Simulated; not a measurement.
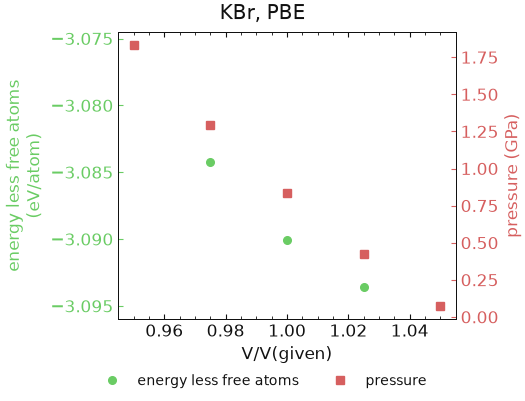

Figure. Energy less free atoms and pressure against V/V(given) for KBr, space group Fm-3m (No. 225).

V(given) is 35.69 Å³/atom.

The energy less free atoms falls from −3.0755 eV/atom at V/V(given) 0.950 to −3.0950 eV/atom at 1.050. The pressure falls from 1.831 GPa at V/V(given) 0.950 to 0.074 GPa at 1.050.

Method: periodic Kohn-Sham DFT of a crystal at fixed atoms, scaled to the stated factor times the given cell; pressure positive in compression, energy less spherical unpolarised free atoms. Level: PBE.

method all-electron LAPW; relativity scalar; k mesh 7×7×7; occupations Fermi–Dirac; smearing width 0.01 eV; basis error target 0.25 (meV/atom); nucleus Gaussian.

The given structure:
```xyz
2
Lattice="0.0000 3.2925 3.2925 3.2925 0.0000 3.2925 3.2925 3.2925 0.0000" Properties=species:S:1:pos:R:3 pbc="T T T"
K     0.0000    0.0000    0.0000
Br    3.2925    3.2925    3.2925
```

Limits of the calculation: the volumes run don't bracket the minimum of the energy, so any equilibrium value is extrapolated.

Time and hardware: 5 timed runs behind this (inputs of 2 atoms) took 4.3 to 11 s of wall time each (median 4.5 s), on one thread of Arm Neoverse V1. Launch command: `dft run input.yaml --threads 1 --pin off --max-ram 2048MiB --backend cpu --events-out ev --progress --plain --runs-dir out`. The hosts were shared, and the program was a development build.
